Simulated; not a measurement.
The cell of K3AuO (Pm-3m). The cell is taken from a calculation's input that goes back to an entry of the Crystallography Open Database (an earlier step may have relaxed or displaced it).

```cif
data_structure
_symmetry_space_group_name_H-M 'Pm-3m'
_symmetry_Int_Tables_number 221
_cell_length_a 5.2400
_cell_length_b 5.2400
_cell_length_c 5.2400
_cell_angle_alpha 90.000
_cell_angle_beta 90.000
_cell_angle_gamma 90.000
_cell_volume 143.88
loop_
_atom_site_label
_atom_site_type_symbol
_atom_site_symmetry_multiplicity
_atom_site_Wyckoff_symbol
_atom_site_fract_x
_atom_site_fract_y
_atom_site_fract_z
_atom_site_occupancy
K1 K 3 c 0.50000 0.50000 0.00000 1
Au1 Au 1 a 0.00000 0.00000 0.00000 1
O1 O 1 b 0.50000 0.50000 0.50000 1
```

> Take as void every point where the procrystal density (the sum of the densities of spherically averaged neutral Hartree-Fock atoms) is below 0.007 e/bohr³. From Rb on the atoms have core potentials, so only their outer electrons count. What do the voids look like?

The voids take about 40 % of the cell (57 Å³ of 143.9 Å³) and are bounded by about 130 Å² of surface per cell. Where they connect, they form a three-dimensional network.

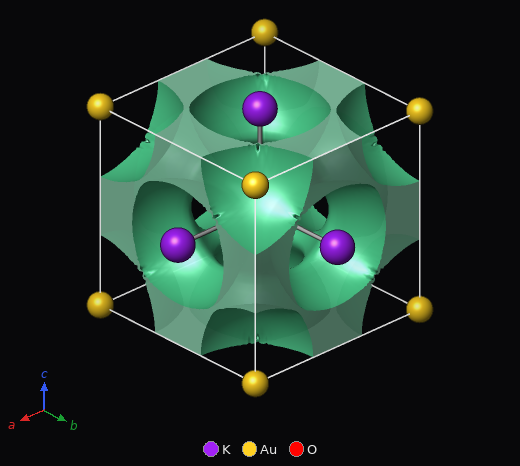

The voids drawn in 1×1×1 cells, view from a free direction. Pale faces close the region where the drawn box cuts it.

Timing: the PBE single point behind this (5 atoms in its input) took 18 s of wall time on one thread (processor not recorded). Command: `dft run input.yaml --threads 1 --pin off --max-ram 1228MiB --backend cpu --events-out ev --progress --plain --runs-dir out`. The program was a development build.
